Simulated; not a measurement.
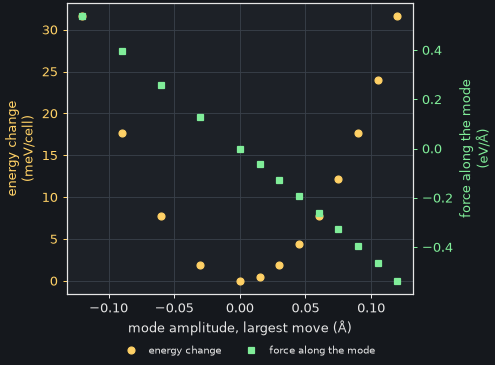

Computed with an electronic-structure code: a normal mode of the cell frozen into a crystal at growing amplitude, by plane-wave density functional theory with PAW datasets, free energies less that of the undisturbed cell; scalar-relativistic. Level: PBE, no spin polarisation.

wave cutoff 420 eV; k mesh 12×12×6; occupations Gaussian; smearing width 0.05 eV; k shift (0, 0, 0) (mesh steps); start as given.

Starting cell:
```yaml
crystal:
  lattice:
    - [3.24940, 0.00000, 0.00000]
    - [-1.62470, 2.81406, 0.00000]
    - [0.00000, 0.00000, 5.20380]
  atoms:
    - { symbol: Zn, position: [0.33333, 0.66667, 0.00000] }
    - { symbol: Zn, position: [0.66667, 0.33333, 0.50000] }
    - { symbol: O, position: [0.33333, 0.66667, 0.38210] }
    - { symbol: O, position: [0.66667, 0.33333, 0.88210] }
```

Displacement pattern for amplitude 1 (x, y, z for each atom, in the order of the cell):
```csv
atom,x,y,z
Zn1,1.00,0.00,0.00
Zn2,-1.00,0.00,0.00
O3,-0.84,0.00,0.00
O4,0.84,0.00,0.00
```

Caption: Energy change and force along the mode against mode amplitude for ZnO, space group P6_3mc (No. 186).

The points at mode amplitude −0.09, −0.03, 0.06 and 0.12 follow from computed ones by symmetry.

The energy rises on both sides of the starting structure, which is therefore the lowest of these points. The energy change is 31.6 meV/cell at mode amplitude −0.120 Å and 31.6 meV/cell at 0.120 Å; the lowest computed point is at mode amplitude 0.000 Å (0.0 meV/cell). The force along the mode falls from 0.54 eV/Å at mode amplitude −0.120 Å to −0.54 eV/Å at 0.120 Å, and changes sign near 0.000 Å. The harmonic force constant k (E = k x²/2 near the start) is 4.28 eV/Å². The phonon wavenumber is 87 cm⁻¹.

Note: reference crystal is not relaxed.

Run times: 9 of the runs behind this (PBE single point; inputs of 4 atoms) took 9.7 to 20 s of wall time each (median 16 s), on 1 to 2 threads of AMD EPYC 7R43 (Zen 3) or Arm Neoverse V1. Launch command of the longest: `dft run input.yaml --threads 2 --pin off --max-ram 5120MiB --backend cpu --events-out ev --progress --plain --runs-dir out`. The hosts were shared, and the program was a development build.
